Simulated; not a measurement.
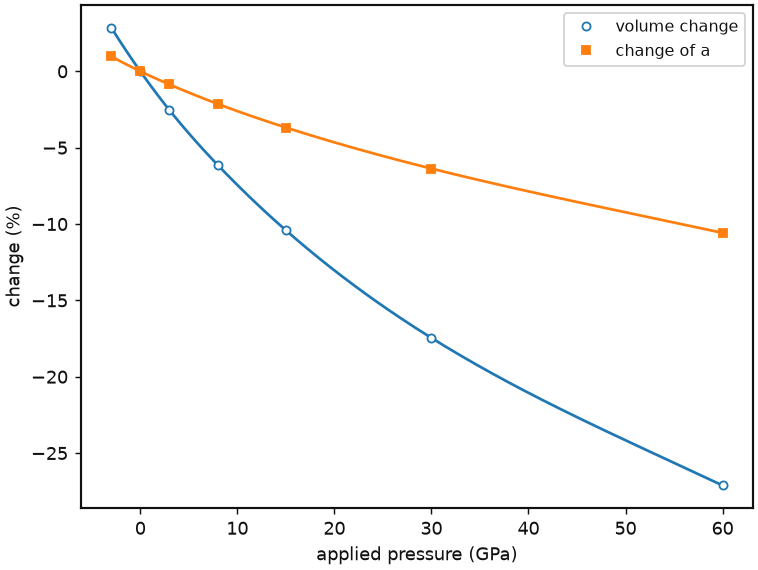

How it was computed, with an electronic-structure code: volume, enthalpy and cell of a crystal along a series of hydrostatic pressures at zero temperature, keeping its symmetry; changes are against the given cell; the k mesh follows the cell and the gap; plane waves with PAW datasets, Γ-centred k mesh. Level: PBE, no spin polarisation.

- wave cutoff: 420 eV
- occupations: Gaussian
- k mesh at zero pressure: 18×18×10
- smearing width at zero pressure: 0.1 eV

Cell as given: a = 2.938 Å, b = 2.938 Å, c = 4.651 Å, α = 90.00°, β = 90.00°, γ = 120.00°; 2 atoms.

Caption: Volume change and change of a against applied pressure for Ti, space group P6_3/mmc (No. 194).

The change of b equals the change of a.

The volume change falls from 2.87 % at applied pressure −3 GPa to −27.12 % at 60 GPa. The change of a falls from 0.99 % at applied pressure −3 GPa to −10.58 % at 60 GPa. The solid is metallic at every point.

Limits of the calculation: far from the equilibrium volume.

Run times: 7 timed runs behind this (inputs of 2 atoms) took 18 to 36 s of wall time each (median 23 s), on one thread of Arm Neoverse V1 or Arm Neoverse V2. Among them: PBE cell relaxation, 36 s. The hosts were shared, and the program was a development build.
